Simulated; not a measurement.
# Al: geometry relaxation

- system: Al (slab, 4 atoms in the cell)
- method: DFT PBE+D3(BJ), scalar-relativistic, plane waves, PAW, no spin polarisation

The structure derives from an entry of the Crystallography Open Database. The input holds or restrains some coordinates. Figures and captions count atoms from 1; the log counts them from 0 in places.

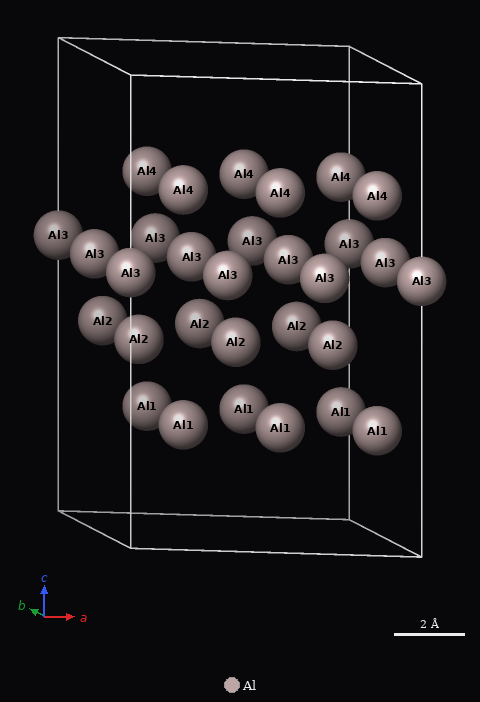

Figure 1. The structure as given in the input (spheres-only view of the 3 × 2 repeat of the cell, with the vacuum cut short, seen slightly off an axis; atoms are numbered from 1 in the order of the input). An atom can appear more than once, as a periodic image.

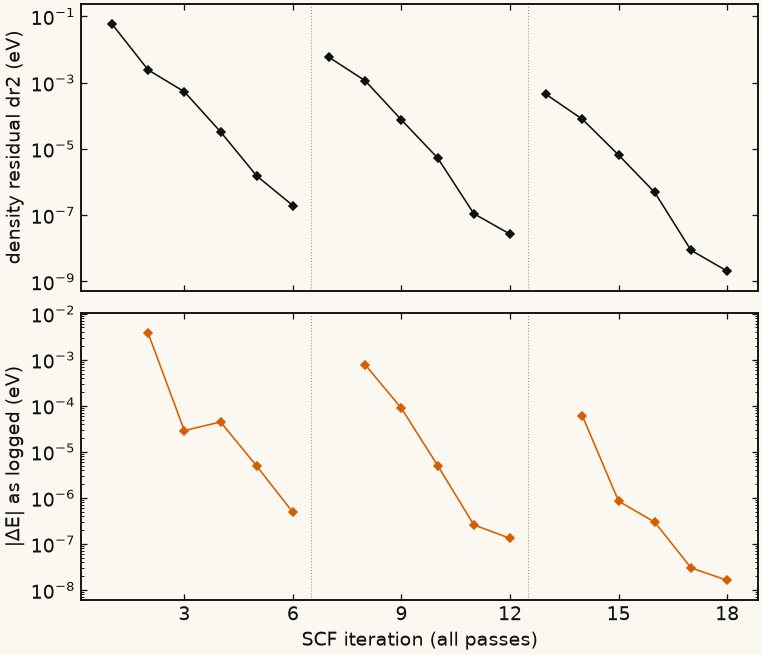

Figure 2. Convergence of the self-consistent field: density residual dr2 and size of the energy change against the SCF iteration. The dotted lines part the SCF passes of the relaxation: geometry steps, rejected trials and re-solves on a re-selected basis. The passes take 6, 6 and 6 iterations.

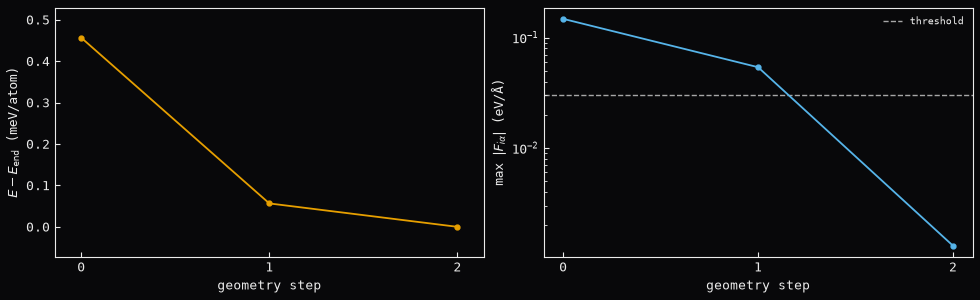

Figure 3. Progress of the restrained relaxation, step by step (the first geometry is step 0 here and step 1 in the log).

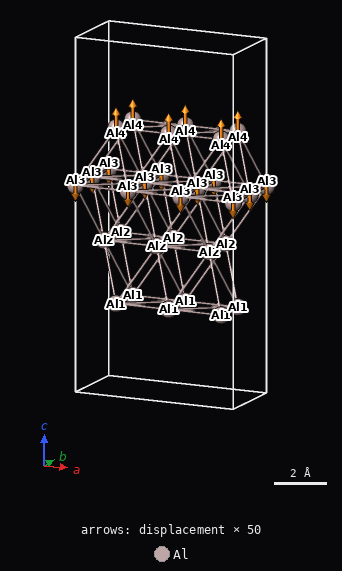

Figure 4. The starting structure with the displacements as orange arrows, magnified 50 times (ball-and-stick view of the 3 × 2 repeat of the cell, with the vacuum cut short, seen slightly off an axis). The atom that moves furthest is Al4 (0.017 Å). The lattice vectors keep their values. Distances before and after: Al3–Al4 2.816 → 2.841 Å, Al2–Al3 2.816 → 2.805 Å. Over 2 geometry steps the energy falls by 0.5 meV per atom. The largest force component left free by the constraints goes from 0.15 to 0.0013 eV/Å. (Atoms are counted from 1 in the order of the input.)

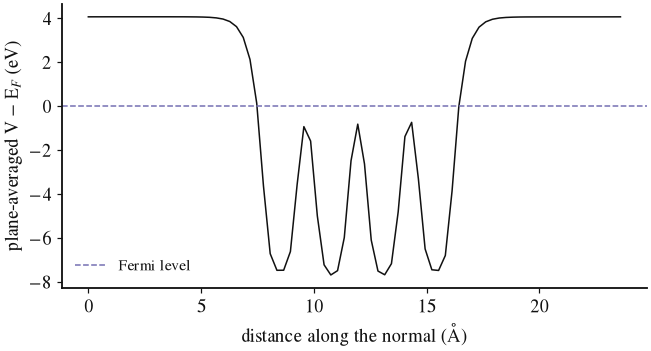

Figure 5. Plane average of the electrostatic potential energy of an electron across the cell, from the Fermi level. The vacuum level lies 4.06 eV above the Fermi level.

The input that produced these results follows, with the program's output.

Input file
```yaml
crystal:
  lattice:
    - [2.8162173067, 0.0, 0.0]
    - [-1.4081086533, 2.4389157301, 0.0]
    - [0.0, 0.0, 23.8982954061]
  atoms:
    - { symbol: Al, position: [0.6666666667, 0.3333333333, 0.3556739029] }
    - { symbol: Al, position: [0.3333333333, 0.6666666667, 0.451891301] }
    - { symbol: Al, position: [0.0, 0.0, 0.548108699] }
    - { symbol: Al, position: [0.6666666667, 0.3333333333, 0.6443260971] }
basis:
  ecutwfc: 420
kpoints:
  mp_grid: { grid: [12, 12, 1] }
hamiltonian:
  xc: pbe
  dispersion: d3bj
scf:
  occupations: { method: gaussian, width: 0.1 }
output:
  forces: true
  eigenvalues: true
relax:
  adjacent_minimum: "off"
  f_tol: 0.03
  max_steps: 70
  constraints: [{ sites: [0, 1] }]
efield:
  axis: 3
  dipole_correction: true
```

Command:
```bash
dft run input.yaml --threads 1 --pin off --max-ram 2560MiB --backend cpu --events-out ev --progress --plain --runs-dir out
```

Log
```
Engine: dft, x86_64-unknown-linux-gnu
Pseudopotentials: kind: paw
Pseudopotential: Al, paw, valence charge 3, recommended cutoff 420 eV (normal), Al.paw
Functional definition: PBE
  parameter kappa = 0.804
  parameter beta = 0.06672455060314922
  exchange = pbe_x(kappa = kappa, mu = beta*pi^2/3)
  correlation = pbe_c(beta = beta)
Crystal: 4 atoms, lattice volume = 164.146 Å³
Basis set: ecut = 420 eV, 3247 PW (Γ), exchange–correlation on 40×40×320 points (8 copies of the dense FFT grid, shifted against one another)
Bands: 10, of which v1, the nominal top of the filled ones, is band 6 counted from 1 (5 counted from 0)
Symmetry: 6 space group operations
k-points: 19 of 144 (time reversal used)
Non-local potential: Al, projectors of the file, l = 0: 2, l = 1: 2, l = 2: 1
PAW form: soft (Blöchl's): semilocal exchange-correlation on the pseudo side does not see the compensation charge
PAW one-centre angular grid: Al, 110 points (default); XC on 64 Gauss nodes
Initial density: superposition of atomic densities (neutral atoms: chi_scale 0, normalization atom), corrected by the library's trained network
Initial wavefunctions: pseudopotential atomic-orbital guess
Functional: x = pbe(κ = 0.804, μ = 0.2195149727645171), c = pbe(β = 0.06672455060314922)
SCF iter   1: F=—  HF=-2150.324590 eV  |F-HF|=—  |Δ(HF+E_count)|=         —  Δρ=1.59e-3  dr2=5.87e-2  ethr=1.77e-3  p=0.000 e·Å  D=1.46e-14 V/Å  ΔV_dip=-0.00 eV  dr2_dipole=1.11e-7  V_vac-E_F(+/−)=4.01/4.01 eV  ⟨swp⟩=8.6  Hψ=1728  notcnv=0
efield: sawtooth ramp at fractional position 0.9500 (placed from the atoms, in the widest stretch of the axis that holds none; the zero of the levels goes with the place), width 0.1000; the density the first Hamiltonian is built on has a dipole p = 0.000 e·Å; the dipole correction subtracts the counter field D = 1.46e-14 V/Å, which shifts the + side's vacuum level by -0.00 eV against the − side's; the planar-averaged density in the ramp window peaks in size at 1.1e-5 e/Å³
preconditioner: auto → LDOS  [metal: Δε(μ)=0.031 eV  Ē_g=6.663 eV  σ=0.100 eV  W_gap=0.17  n_scr=12 (ndim 8)  ℏωp=10.0 eV  f_vac=0.504  D(μ)=2.18/eV (n_scr^D=10)  β→1.0]
SCF iter   2: F=—  HF=-2150.320832 eV  |F-HF|=—  |Δ(HF+E_count)|=   3.76e-3  Δρ=5.50e-4  dr2=2.41e-3  ethr=4.89e-4  p=-0.000 e·Å  D=-1.53e-5 V/Å  ΔV_dip=0.00 eV  dr2_dipole=5.00e-10  V_vac-E_F(+/−)=4.08/4.08 eV  ⟨swp⟩=1.3  Hψ=362  notcnv=0  defer=2
SCF iter   3: F=—  HF=-2150.320803 eV  |F-HF|=—  |Δ(HF+E_count)|=   2.89e-5  Δρ=2.44e-4  dr2=5.31e-4  ethr=2.01e-5  p=0.000 e·Å  D=1.54e-6 V/Å  ΔV_dip=-0.00 eV  dr2_dipole=1.03e-7  V_vac-E_F(+/−)=4.07/4.07 eV  ⟨swp⟩=2.4  Hψ=316  notcnv=0  defer=2
SCF iter   4: F=—  HF=-2150.320758 eV  |F-HF|=—  |Δ(HF+E_count)|=   4.44e-5  Δρ=5.31e-5  dr2=3.28e-5  ethr=4.43e-6  p=-0.000 e·Å  D=-5.03e-6 V/Å  ΔV_dip=0.00 eV  dr2_dipole=7.41e-9  V_vac-E_F(+/−)=4.07/4.07 eV  ⟨swp⟩=2.4  Hψ=294  notcnv=0  defer=2
iter 5 did not close the SCF: its close was put off for the readings that it lacked (scf_convergence_deferred on its scf_iter line)
SCF iter   5: F=-2150.320753 eV  HF=-2150.320754 eV  |F-HF|=7.67e-8  |Δ(HF+E_count)|=   4.90e-6  Δρ=1.74e-5  dr2=1.53e-6  ethr=2.73e-7  p=-0.000 e·Å  D=-3.68e-7 V/Å  ΔV_dip=0.00 eV  dr2_dipole=4.35e-10  V_vac-E_F(+/−)=4.06/4.06 eV  ⟨swp⟩=2.4  Hψ=305  notcnv=0  defer=2
SCF iter   6: F=-2150.320754 eV  HF=-2150.320754 eV  |F-HF|=6.26e-8  |Δ(HF+E_count)|=   4.83e-7  Δρ=4.43e-6  dr2=1.95e-7  ethr=1.28e-8  p=-0.000 e·Å  D=-7.78e-7 V/Å  ΔV_dip=0.00 eV  dr2_dipole=1.10e-9  V_vac-E_F(+/−)=4.06/4.06 eV  ⟨swp⟩=5.9  Hψ=1071  notcnv=0
SCF 1 converged in 6 iterations: F = -2150.320754 eV  dr2 = 1.95e-7
  greatest PAW one-centre occupation: 0.461 electrons in one spin orbital (limit 2), on the Al atom at site 3 (counted from 0), in its partial waves of l = 0
relax step   1: F+E_penalty+E_count = -2150.32075397 eV  Δ(F+E_penalty+E_count) = +0.000e0 eV  max|allowed force component| = 1.479e-1 eV/Å  Δτ_max = 0.0000 Å  (6 SCF iters, dr2 threshold 2.25e-5 eV, accepted)
Initial density: handed on by an earlier stage of this run
Initial wavefunctions: those handed on with the density
iter 1 solved again at ethr=5.13e-5 eV; its pass at ethr=3.10e-3 eV (dr2=6.16e-3 eV) is discarded
SCF iter   1: F=—  HF=-2150.323221 eV  |F-HF|=—  |Δ(HF+E_count)|=         —  Δρ=6.38e-4  dr2=5.79e-3  ethr=5.13e-5  p=-0.000 e·Å  D=-7.80e-7 V/Å  ΔV_dip=0.00 eV  dr2_dipole=5.92e-4  V_vac-E_F(+/−)=4.06/4.06 eV  ⟨swp⟩=1.7  Hψ=948  notcnv=0  defer=4
efield: sawtooth ramp at fractional position 0.9500 (handed on by an earlier solve), width 0.1000; the density the first Hamiltonian is built on has a dipole p = -0.000 e·Å; the dipole correction subtracts the counter field D = -7.80e-7 V/Å, which shifts the + side's vacuum level by +0.00 eV against the − side's; the planar-averaged density in the ramp window peaks in size at 3.7e-7 e/Å³
preconditioner: auto → LDOS  [metal: Δε(μ)=0.085 eV  Ē_g=6.627 eV  σ=0.100 eV  W_gap=0.39  n_scr=12 (ndim 8)  ℏωp=10.0 eV  f_vac=0.502  D(μ)=2.02/eV (n_scr^D=10)  β→1.0]
SCF iter   2: F=—  HF=-2150.322446 eV  |F-HF|=—  |Δ(HF+E_count)|=   7.74e-4  Δρ=4.55e-4  dr2=1.13e-3  ethr=4.82e-5  p=-0.000 e·Å  D=-1.36e-4 V/Å  ΔV_dip=0.00 eV  dr2_dipole=8.41e-6  V_vac-E_F(+/−)=4.06/4.06 eV  ⟨swp⟩=2.3  Hψ=287  notcnv=0  defer=4
SCF iter   3: F=—  HF=-2150.322358 eV  |F-HF|=—  |Δ(HF+E_count)|=   8.77e-5  Δρ=7.55e-5  dr2=7.47e-5  ethr=9.42e-6  p=0.000 e·Å  D=1.40e-4 V/Å  ΔV_dip=-0.00 eV  dr2_dipole=1.70e-5  V_vac-E_F(+/−)=4.06/4.06 eV  ⟨swp⟩=2.4  Hψ=301  notcnv=0  defer=4
SCF iter   4: F=—  HF=-2150.322353 eV  |F-HF|=—  |Δ(HF+E_count)|=   5.03e-6  Δρ=1.57e-5  dr2=5.31e-6  ethr=6.23e-7  p=0.000 e·Å  D=2.31e-4 V/Å  ΔV_dip=-0.01 eV  dr2_dipole=1.76e-6  V_vac-E_F(+/−)=4.05/4.06 eV  ⟨swp⟩=2.2  Hψ=298  notcnv=0  defer=4
iter 5 did not close the SCF: its close was put off until two iterations running show no level that it waits for move by more than its bar (scf_convergence_deferred on its scf_iter line)
SCF iter   5: F=-2150.322354 eV  HF=-2150.322354 eV  |F-HF|=1.29e-8  |Δ(HF+E_count)|=   2.59e-7  Δρ=4.43e-6  dr2=1.11e-7  ethr=1.14e-8  p=0.000 e·Å  D=2.60e-4 V/Å  ΔV_dip=-0.01 eV  dr2_dipole=5.89e-8  V_vac-E_F(+/−)=4.05/4.06 eV  ⟨swp⟩=9.0  Hψ=1183  notcnv=0
SCF iter   6: F=-2150.322354 eV  HF=-2150.322354 eV  |F-HF|=2.94e-8  |Δ(HF+E_count)|=   1.32e-7  Δρ=1.09e-6  dr2=2.68e-8  ethr=9.25e-10  p=0.000 e·Å  D=2.79e-4 V/Å  ΔV_dip=-0.01 eV  dr2_dipole=1.97e-8  V_vac-E_F(+/−)=4.05/4.06 eV  ⟨swp⟩=3.1  Hψ=710  notcnv=0
SCF 2 converged in 6 iterations: F = -2150.322354 eV  dr2 = 2.68e-8
  greatest PAW one-centre occupation: 0.461 electrons in one spin orbital (limit 2), on the Al atom at site 0 (counted from 0), in its partial waves of l = 0
relax step   2: F+E_penalty+E_count = -2150.32235380 eV  Δ(F+E_penalty+E_count) = -1.600e-3 eV  max|allowed force component| = 5.394e-2 eV/Å  Δτ_max = 0.0210 Å  (6 SCF iters, dr2 threshold 1.37e-6 eV, accepted)
SCF iter   1: F=—  HF=-2150.322642 eV  |F-HF|=—  |Δ(HF+E_count)|=         —  Δρ=1.71e-4  dr2=4.38e-4  ethr=3.24e-5  p=0.000 e·Å  D=2.79e-4 V/Å  ΔV_dip=-0.01 eV  dr2_dipole=5.27e-5  V_vac-E_F(+/−)=4.05/4.06 eV  ⟨swp⟩=2.3  Hψ=646  notcnv=0  defer=4
efield: sawtooth ramp at fractional position 0.9500 (handed on by an earlier solve), width 0.1000; the density the first Hamiltonian is built on has a dipole p = 0.000 e·Å; the dipole correction subtracts the counter field D = 2.79e-4 V/Å, which shifts the + side's vacuum level by -0.01 eV against the − side's; the planar-averaged density in the ramp window peaks in size at 4.0e-7 e/Å³
preconditioner: auto → LDOS  [metal: Δε(μ)=0.019 eV  Ē_g=6.632 eV  σ=0.100 eV  W_gap=0.11  n_scr=12 (ndim 8)  ℏωp=10.0 eV  f_vac=0.503  D(μ)=1.99/eV (n_scr^D=10)  β→1.0]
SCF iter   2: F=—  HF=-2150.322581 eV  |F-HF|=—  |Δ(HF+E_count)|=   6.01e-5  Δρ=1.21e-4  dr2=7.83e-5  ethr=3.65e-6  p=0.000 e·Å  D=3.27e-4 V/Å  ΔV_dip=-0.01 eV  dr2_dipole=5.19e-7  V_vac-E_F(+/−)=4.05/4.06 eV  ⟨swp⟩=2.5  Hψ=423  notcnv=0  defer=4
SCF iter   3: F=—  HF=-2150.322581 eV  |F-HF|=—  |Δ(HF+E_count)|=   8.49e-7  Δρ=1.89e-5  dr2=6.52e-6  ethr=6.53e-7  p=0.000 e·Å  D=2.66e-4 V/Å  ΔV_dip=-0.01 eV  dr2_dipole=1.92e-6  V_vac-E_F(+/−)=4.05/4.06 eV  ⟨swp⟩=2.5  Hψ=292  notcnv=0  defer=4
SCF iter   4: F=—  HF=-2150.322580 eV  |F-HF|=—  |Δ(HF+E_count)|=   2.96e-7  Δρ=3.93e-6  dr2=4.84e-7  ethr=5.43e-8  p=0.000 e·Å  D=2.44e-4 V/Å  ΔV_dip=-0.01 eV  dr2_dipole=1.85e-7  V_vac-E_F(+/−)=4.05/4.06 eV  ⟨swp⟩=2.0  Hψ=264  notcnv=0  defer=4
iter 5 did not close the SCF: its close was put off until two iterations running show no level that it waits for move by more than its bar (scf_convergence_deferred on its scf_iter line)
SCF iter   5: F=-2150.322580 eV  HF=-2150.322580 eV  |F-HF|=8.32e-9  |Δ(HF+E_count)|=   3.03e-8  Δρ=1.19e-6  dr2=8.78e-9  ethr=8.33e-10  p=0.000 e·Å  D=2.34e-4 V/Å  ΔV_dip=-0.01 eV  dr2_dipole=3.94e-9  V_vac-E_F(+/−)=4.05/4.06 eV  ⟨swp⟩=7.7  Hψ=1047  notcnv=0
SCF iter   6: F=-2150.322580 eV  HF=-2150.322580 eV  |F-HF|=1.64e-9  |Δ(HF+E_count)|=   1.62e-8  Δρ=3.06e-7  dr2=2.05e-9  ethr=7.31e-11  p=0.000 e·Å  D=2.29e-4 V/Å  ΔV_dip=-0.01 eV  dr2_dipole=1.58e-9  V_vac-E_F(+/−)=4.05/4.06 eV  ⟨swp⟩=2.8  Hψ=708  notcnv=0
SCF 3 converged in 6 iterations: F = -2150.322580 eV  dr2 = 2.05e-9
relax step   3: F+E_penalty+E_count = -2150.32258037 eV  Δ(F+E_penalty+E_count) = -2.266e-4 eV  max|allowed force component| = 1.302e-3 eV/Å  Δτ_max = 0.0062 Å  (6 SCF iters, accepted)
SCF converged after 6 iterations
Free energy (F): -2150.322580 eV
Harris-Foulkes:  -2150.322580 eV  (|F-HF|=1.64e-9)
Internal energy: -2150.312600 eV  (E = F + TS)
E sigma→0 (E₀):  -2150.317590 eV
Entropy (-TS):   -0.009981 eV (-2.495 meV/atom)
Fermi energy:    0.790385 eV
Dipole field:    D = 0.000170 V/Å  (p = 0.000154 e·Å, saw-weighted, corrected)
Work function:   Φ+ = 4.0556 eV   Φ− = 4.0597 eV
Levels:          The Fermi level and band energies are counted from a zero that moves with the ramp; work functions are not
--- Per-component energies (eV) ---
  E_band       = -41.573633
  E_kinetic    = 89.813778
  E_local      = -2832.300837  (includes V_loc(G=0)·N_el)
  E_nonlocal   = 41.964620
  E_hartree    = 1393.996022
  E_xc         = -157.805810
  E_vxc        = -114.262692  (∫ρ·V_xc dr)
  E_paw        = -1869.492638  (= ΣΔE_a)
  E_vpaw       = -14.780935  (= ΣTr[D̂ρ^β])
  E_aug_tail   = -0.000008  (compensation charges beyond the density's cutoff)
  E_efield     = 0.000000  (sawtooth field / dipole correction)
  E_vefield    = -0.000002  (∫n·V_field dr)
  E_ewald      = 1184.568861
  E_disp       = -1.056588  (pairwise vdW)
  E_smearing   = -0.009981  (= −TS)
  E_closure    = 0.000000  (closes the sum)
  Σ components = -2150.322580   (vs F -2150.322580, Δ=0.00e0)
--- Forces (eV/Å), atoms counted from 1 ---
  atom   1  Al     0.00000000     0.00000000    -0.09677275
  atom   2  Al     0.00000000     0.00000000     0.09582681
  atom   3  Al    -0.00000000    -0.00000000    -0.00034568
  atom   4  Al     0.00000000    -0.00000000     0.00130208
  max |Σ_I F_I| component: 1.05e-5 eV/Å
--- Band table (eV; the first three rows and the last of 19) ---
  k-point 0: bands = ["-10.2486", "-9.1525", "-7.4950", "-5.2003", "-2.7246", "0.2402", "2.8491", "4.3305", "4.7643", "5.9359"]
  k-point 1: bands = ["-10.0764", "-8.9813", "-7.3251", "-5.0308", "-2.5630", "0.4007", "3.0091", "4.4989", "4.9357", "6.1020"]
  k-point 2: bands = ["-9.5610", "-8.4689", "-6.8170", "-4.5245", "-2.0791", "0.8756", "3.4681", "4.9821", "5.4334", "6.2048"]
  k-point 18: bands = ["-2.3202", "-2.2099", "-2.2011", "-1.3241", "-1.2931", "-1.1247", "0.1626", "0.1639", "1.3374", "2.8883"]
--- Relaxed structure (3 steps of the walk, 3 accepted, 0 SCFs on fresh bases) ---
  F+E_penalty+E_count = -2150.32258037 eV   max|allowed force component| = 1.302e-3 eV/Å
  atoms:
    - { symbol: Al, position: [0.6666666666666666, 0.3333333333333333, 0.35567390290000006] }
    - { symbol: Al, position: [0.3333333333333333, 0.6666666666666667, 0.45189130100000013] }
    - { symbol: Al, position: [-2.38303716916548e-17, -1.8328535739964692e-17, 0.547550873842042] }
    - { symbol: Al, position: [0.6666666666666666, 0.3333333333333333, 0.6450338986781805] }
```

Trajectory as extended XYZ (Å, eV, eV/Å), 3 frames, from step=1 to step=3
```
4
Lattice="2.8162 0.0000 0.0000 -1.4081 2.4389 0.0000 0.0000 0.0000 23.8983" Properties=species:S:1:pos:R:3:forces:R:3 step=1 energy=-2150.32075
Al    1.4081    0.8130    8.5000    0.0000   0.0000  -0.1007
Al    0.0000    1.6259   10.7994    0.0000   0.0000   0.1479
Al    0.0000    0.0000   13.0989    0.0000   0.0000  -0.1479
Al    1.4081    0.8130   15.3983    0.0000   0.0000   0.1006
4
Lattice="2.8162 0.0000 0.0000 -1.4081 2.4389 0.0000 0.0000 0.0000 23.8983" Properties=species:S:1:pos:R:3:forces:R:3 step=2 energy=-2150.32235
Al    1.4081    0.8130    8.5000    0.0000   0.0000  -0.0959
Al    0.0000    1.6259   10.7994    0.0000   0.0000   0.0722
Al    0.0000    0.0000   13.0793    0.0000   0.0000   0.0539
Al    1.4081    0.8130   15.4193    0.0000   0.0000  -0.0303
4
Lattice="2.8162 0.0000 0.0000 -1.4081 2.4389 0.0000 0.0000 0.0000 23.8983" Properties=species:S:1:pos:R:3:forces:R:3 step=3 energy=-2150.32258
Al    1.4081    0.8130    8.5000    0.0000   0.0000  -0.0968
Al    0.0000    1.6259   10.7994    0.0000   0.0000   0.0958
Al    0.0000    0.0000   13.0855    0.0000   0.0000  -0.0003
Al    1.4081    0.8130   15.4152    0.0000   0.0000   0.0013
```

Summary

| quantity | value |
| --- | --- |
| outcome | converged under the restraints of the input |
| electrons treated | 12 |
| free energy | −2150.3226 eV |
| work function, top face | 4.06 eV |
| work function, bottom face | 4.06 eV |
| Fermi energy | 0.790 eV |
| gap on the k-point mesh | none (metallic) |
| final volume | 164.15 Å³ |
| work function (upper face) | 4.06 eV |
| largest force (length of the vector) at the end, held atoms and coordinates included | 0.097 eV/Å |
| hardware | 1 thread of Intel Xeon (Sapphire Rapids), 64 GiB of memory available, shared host |
| wall time | 9.7 s |
| peak memory | 0.37 GiB |
